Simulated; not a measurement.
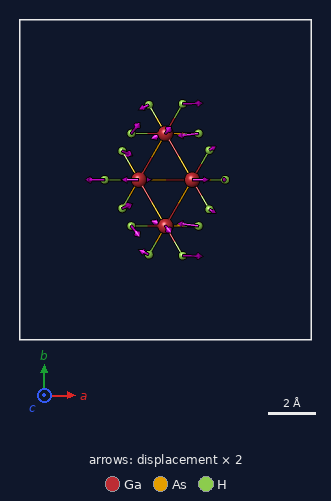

This is a relaxation of a wire of composition Ga₂As₂H₇. The starting structure is drawn; purple arrows show the displacements (the part carried along by the change of the cell is left out), 2 times their true length.

The picture is a ball-and-stick view of the cell of the calculation, with the vacuum cut short, seen along the c axis.

Case: wire along [1 1 1], 8 atoms a period, capped with H.

These are results of DFT PBEsol, scalar-relativistic, plane waves, PAW, not measurements.

Input
```yaml
crystal:
  lattice:
    - [14.2, 0.0, 0.0]
    - [0.0, 15.9, 0.0]
    - [0.0, 0.0, 9.8004198475]
  atoms:
    - { symbol: Ga, position: [0.5829972381, 0.5, 0.0] }
    - { symbol: As, position: [0.5016598751, 0.3741822438, 0.4166666667] }
    - { symbol: Ga, position: [0.420322512, 0.5, 0.3333333333] }
    - { symbol: As, position: [0.5016598751, 0.6258177562, 0.4166666667] }
    - { symbol: Ga, position: [0.5016598751, 0.6258177562, 0.6666666667] }
    - { symbol: As, position: [0.420322512, 0.5, 0.0833333333] }
    - { symbol: Ga, position: [0.5016598751, 0.3741822438, 0.6666666667] }
    - { symbol: As, position: [0.5829972381, 0.5, 0.75] }
    - { symbol: H, position: [0.6351173154, 0.5806226184, 0.0533990728] }
    - { symbol: H, position: [0.6351173154, 0.4193773816, 0.0533990728] }
    - { symbol: H, position: [0.4511996728, 0.2961272247, 0.3649682012] }
    - { symbol: H, position: [0.6025802795, 0.3741822438, 0.3649682012] }
    - { symbol: H, position: [0.3160823574, 0.5, 0.3867324062] }
    - { symbol: H, position: [0.4511996728, 0.7038727753, 0.3649682012] }
    - { symbol: H, position: [0.6025802795, 0.6258177562, 0.3649682012] }
    - { symbol: H, position: [0.3974197205, 0.6258177562, 0.7200657395] }
    - { symbol: H, position: [0.5537799524, 0.7064403746, 0.7200657395] }
    - { symbol: H, position: [0.3698623098, 0.4219449809, 0.0316348679] }
    - { symbol: H, position: [0.3698623098, 0.5780550191, 0.0316348679] }
    - { symbol: H, position: [0.3974197205, 0.3741822438, 0.7200657395] }
    - { symbol: H, position: [0.5537799524, 0.2935596254, 0.7200657395] }
    - { symbol: H, position: [0.6839176426, 0.5, 0.6983015346] }
basis:
  ecutwfc: 420
kpoints:
  mp_grid: { grid: [1, 1, 4] }
hamiltonian:
  xc: pbesol
scf:
  occupations: { method: gaussian, width: 0.05 }
output:
  forces: true
  stress: true
  eigenvalues: true
  populations: true
  write_density: true
  write_potential: true
  elf: true
  volumetric_format: npy
relax:
  adjacent_minimum: "off"
  f_tol: 0.02
  max_steps: 45
  cell: { fix: [a, b, alpha, beta, gamma], stress_tol: 0.03 }
```

Launched with:
```bash
dft run input.yaml --threads 4 --pin off --max-ram 11264MiB --backend cpu --events-out ev --progress --plain --runs-dir out
```

Question: What did the optimiser do to the structure, and how much energy did it gain?

Answer: The largest moves relative to the centre of the atoms, 0.51 Å, are those of H12, H13, H15, H17 and H21. Largest moves by element: H 0.51 Å, Ga 0.41 Å, As 0.39 Å. Along the periodic axis the drawn cell goes c 9.800 → 9.500 Å (−3.1 %). Near-neighbour distances that change, for instance: As2–Ga7 2.450 → 2.512 Å, Ga3–H13 1.570 → 1.551 Å, Ga1–H10 1.570 → 1.558 Å, Ga3–As6 2.450 → 2.443 Å. Bond angles that change, for instance: Ga3–As4–Ga5 109.5° → 125.6°, H16–Ga5–H17 109.5° → 124.9°, Ga5–As8–Ga7 109.5° → 124.8°. The energy falls by 0.785 eV per cell of the calculation in 14 accepted moves (17 points after the start). Largest force component: 0.84 eV/Å at the start, 0.015 eV/Å at the end. The line search rejected the trial steps at points 13, 15 of the run, counted from 0. At 1 point the geometry stayed and the basis and grid were re-selected for the new cell (energy shift of 5.2 meV per cell of the calculation at most each time). The run took 5.8 min on 4 threads of Arm Neoverse V1 (shared host), peak memory 2.6 GiB.
